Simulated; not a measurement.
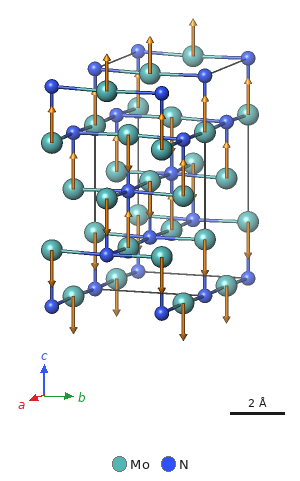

This is a relaxation of a crystal of Mo2N (set up in I4_1/amd). The starting structure is drawn; orange arrows show the displacements, magnified 50 times.

Style: ball-and-stick. Shown: the cell of the calculation, repeated 2 × 1 × 1 with one cell outlined, slightly off an axis.

Case: equal strain along all axes, cell held, atoms relaxed: +4.5 %.

Method: DFT PBEsol, scalar-relativistic, plane waves, PAW. Settings: plane-wave cutoff 420 eV; k-point mesh 8 × 8 × 6; occupations gaussian; smearing width 0.1 eV; no spin polarisation; atoms relaxed in a fixed cell; force threshold 0.008 eV/Å; at most 40 steps.

Atoms of which element are displaced furthest, and by how much?

Molybdenum: up to 0.029 Å, against 0.000 Å for nitrogen.

What did the optimiser do to the structure, and how much energy did it gain?

The largest moves, 0.029 Å, are those of Mo atoms. N stays in place. The cell doesn't change. Near-neighbour distances that change, for instance: Mo–Mo 3.099 → 3.059 Å, Mo–Mo 2.958 → 2.996 Å, Mo–N 2.130 → 2.101 Å. The space group stays I4_1/amd (No. 141). The energy falls by 2.3 meV per atom in 2 accepted moves (3 points after the start). The largest force component goes from 0.23 to 0.00038 eV/Å. 1 step only repeated the SCF at the same geometry.

Time and hardware: the PBEsol relaxation behind this (12 atoms in its input) took 3.1 min of wall time on one thread of Arm Neoverse V1, with a peak memory of 0.75 GiB. Command: `dft run input.yaml --threads 1 --pin off --max-ram 2560MiB --backend cpu --events-out ev --progress --plain --runs-dir out`. The host was shared, so the time is rough. The program was a development build.
